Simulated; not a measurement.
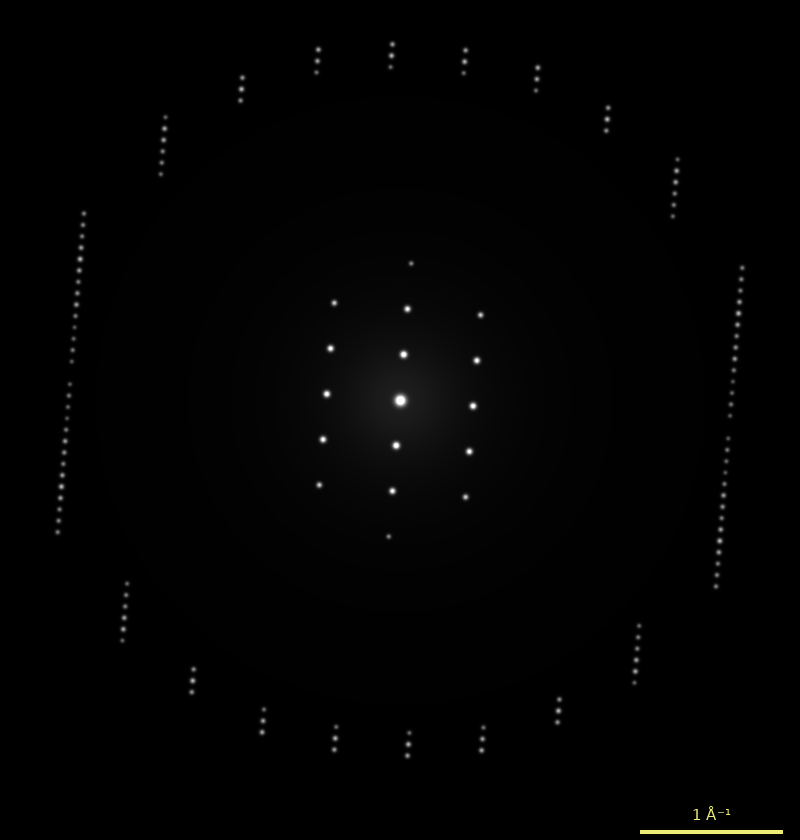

Wide-angle electron diffraction pattern, simulated kinematically at 60 kV (λ = 0.0487 Å, B = 0.2 Å², logarithmic intensity scale). The centre holds the zero-order Laue zone; the ring outside it is the first higher-order Laue zone that is excited.

### Measure the ring and find the spacing of the reciprocal-lattice layers along the beam.

The ring radius is about 2.5 Å⁻¹, so H ≈ λG²/2 is about 0.15 Å⁻¹, and 1/H, about 6.7 Å, is the shortest lattice translation along the beam.

The crystal is La, space group P6_3/mmc (No. 194), a = 3.86 Å, c = 12.42 Å (hexagonal axes), seen along [210]. Structure: the end point of a relaxation with DFT, BLYP, plane waves (420 eV) with PAW, scalar-relativistic.

### What symmetry do the zero layer and the whole pattern have?

Zero layer: 2mm. With the outer ring, and with Friedel's law holding in this kinematic picture: 2mm.

A run of the BLYP relaxation behind this (4 atoms in its input) needed 7.5 s of wall time on 4 threads (processor not recorded). The program was a development build.
